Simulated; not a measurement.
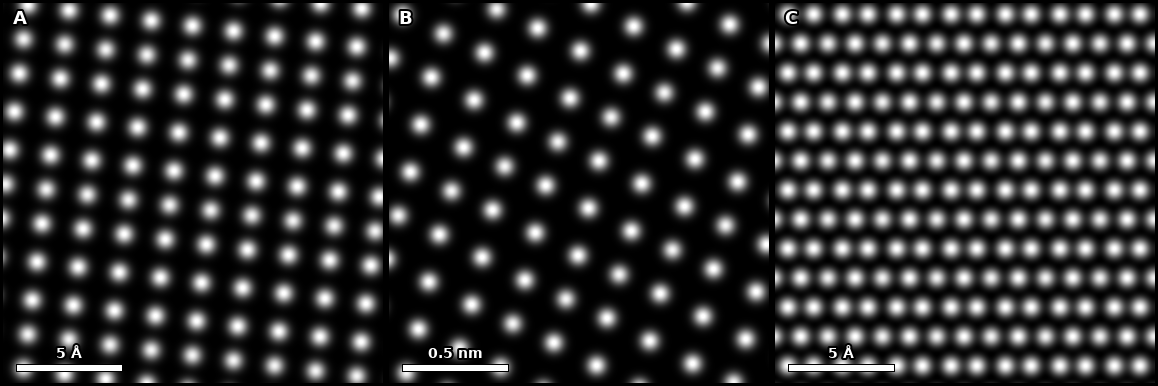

Three views of Zn₃Cu (P4/mmm, No. 123) along different zone axes. Simulation: incoherent imaging, intensity Z^1.7 per atom, probe width 0.74 Å, thin sample. Structure: the geometry relaxed with the program, DFT PBE, scalar-relativistic, plane waves, PAW.

Space group P4/mmm (No. 123). a = 2.815 Å, b = 2.815 Å, c = 7.019 Å, α = 90.00°, β = 90.00°, γ = 90.00°
```json
{"atom": "Zn", "site": "2h", "symmetry": "4mm", "x": "0.5000", "y": "0.5000", "z": "0.7639"}
{"atom": "Zn", "site": "1b", "symmetry": "4/mmm", "x": "0.0000", "y": "0.0000", "z": "0.5000"}
{"atom": "Cu", "site": "1a", "symmetry": "4/mmm", "x": "0.0000", "y": "0.0000", "z": "0.0000"}
```

**Match the panels to the zone axes [100], [101] and [110].**

A is [110]: projected cell 1.99 × 7.02 Å, 90°. B is [100]: projected cell 2.81 × 7.02 Å, 90°. C is [101]: projected cell 2.61 × 2.81 Å, 90°.

The PBE cell relaxation behind this (4 atoms in its input) took 74 s of wall time on one thread (processor not recorded). Command: `dft run input.yaml --threads 1 --pin off --max-ram 2560MiB --backend cpu --events-out ev --progress --plain --runs-dir out`. The program was a development build.
